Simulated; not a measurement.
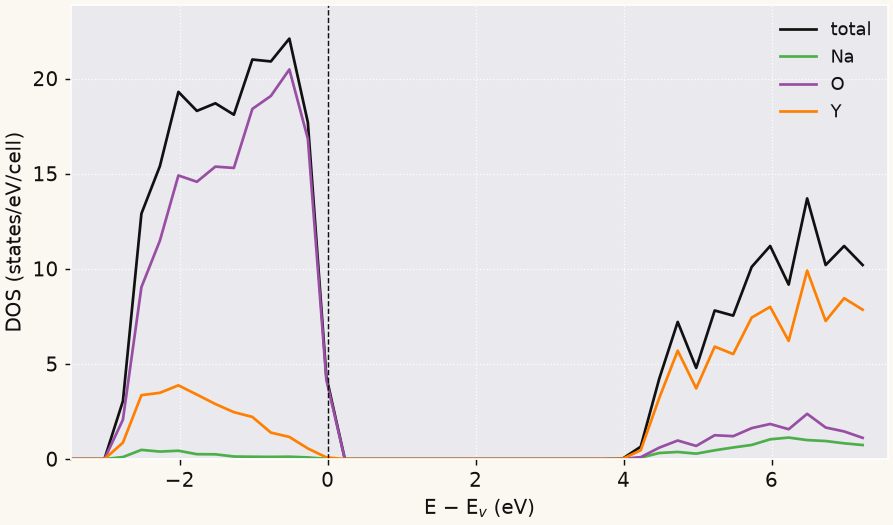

Density of states. Energies are counted from the top of the valence band. The partial curves are projected on Löwdin-orthogonalised atomic shells.

The material is NaYO2, space group C2/c, 16 atoms in the cell, a database entry, rescaled.

Method: DFT with PBE, PAW plane waves, no spin polarisation, 4×5×5 k mesh, Fermi-Dirac smearing of 0.1 eV.

**Metal or insulator, going by the density of states?**

There is a gap; over the k points computed it is 3.94 eV.

**What is the character of the states on either side of the gap?**

By projected weight, the top eV of the valence band is O almost alone; the bottom eV of the conduction band is Y (80 %) and O (15 %).

**How wide is the upper valence band?**

The upper group of valence states starts about 2.8 eV under the valence-band top, with a gap beneath it; it holds about 48 electrons a cell.

The atoms aren't at rest in this cell (largest force 1.8 eV/Å), so the relaxed material can differ.

The run behind this (16 atoms in its input) took 5.6 min (wall time) on one thread (processor not recorded). The program was a development build.
